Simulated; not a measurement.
Consider C.

Input file:

```
crystal:
  lattice:
    - [-2.4665327884, -4.2721601082, 0.0]
    - [4.933065577, 1.0e-10, 0.0]
    - [0.0, 0.0, 8.4654495156]
  atoms:
    - { symbol: C, position: [0.5, 0.0, 0.25] }
    - { symbol: C, position: [0.5, 0.5, 0.25] }
    - { symbol: C, position: [0.0, 0.0, 0.25] }
    - { symbol: C, position: [0.0, 0.5, 0.25] }
    - { symbol: C, position: [0.5, 0.0, 0.75] }
    - { symbol: C, position: [0.5, 0.5, 0.75] }
    - { symbol: C, position: [0.0, 0.0, 0.75] }
    - { symbol: C, position: [0.0, 0.5, 0.75] }
    - { symbol: C, position: [0.1666666667, 0.8333333333, 0.25] }
    - { symbol: C, position: [0.1666666667, 0.3333333333, 0.25] }
    - { symbol: C, position: [0.6666666667, 0.8333333333, 0.25] }
    - { symbol: C, position: [0.6666666667, 0.3333333333, 0.25] }
    - { symbol: C, position: [0.3333333333, 0.1666666667, 0.75] }
    - { symbol: C, position: [0.3333333333, 0.6666666667, 0.75] }
    - { symbol: C, position: [0.8333333333, 0.1666666667, 0.75] }
    - { symbol: C, position: [0.8333333333, 0.6666666667, 0.75] }
basis:
  ecutwfc: 420
  xc_grid: 2
kpoints:
  mp_grid: { grid: [9, 9, 5], shift: [0.0, 0.0, 0.0] }
hamiltonian:
  xc: pbe
scf:
  occupations: { method: gaussian, width: 0.1 }
output:
  forces: true
  stress: true
  eigenvalues: true
  write_density: true
  write_potential: true
  elf: true
  volumetric_format: npy
```

Run with:

```sh
dft run input.yaml --threads 4 --pin off --max-ram 10240MiB --backend cpu --events-out ev --progress --plain --runs-dir out
```

Space group P6₃/mmc; a cell that goes back to a database of computed crystals (as listed there, or changed since), not necessarily the ambient phase.

Theory: DFT PBE, scalar-relativistic, plane waves, PAW.

Question: Predict the valence pseudo-density and electron localisation function between the atoms.

Answer: C–C (1.42 Å): the density is about 2 e/Å³ at the midpoint; the ELF peaks at about 0.95 between the atoms.

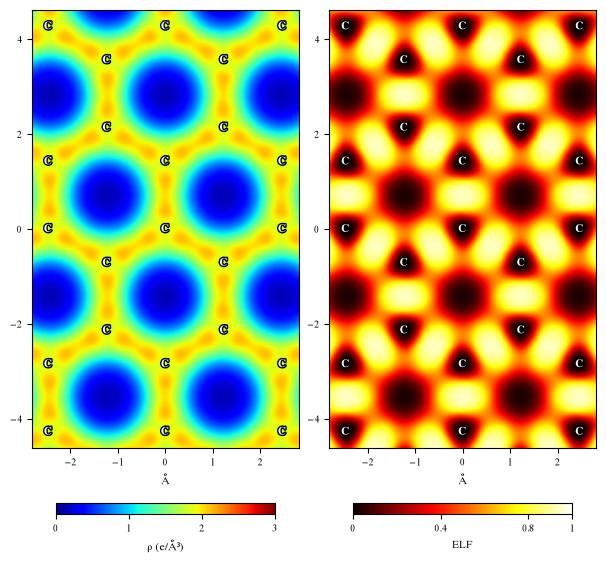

Computed valence pseudo-density and electron localisation function on the (001) plane of the calculation cell, in this order. 

Core electrons are frozen (PAW), and the valence fields are smoothed inside the atomic spheres.

Time and hardware: a run of the PBE single point behind this (16 atoms in its input) took 7.5 s on 4 threads of Arm Neoverse V1, with a peak memory of 0.64 GiB. The host was shared, so the time is rough. The program was a development build.
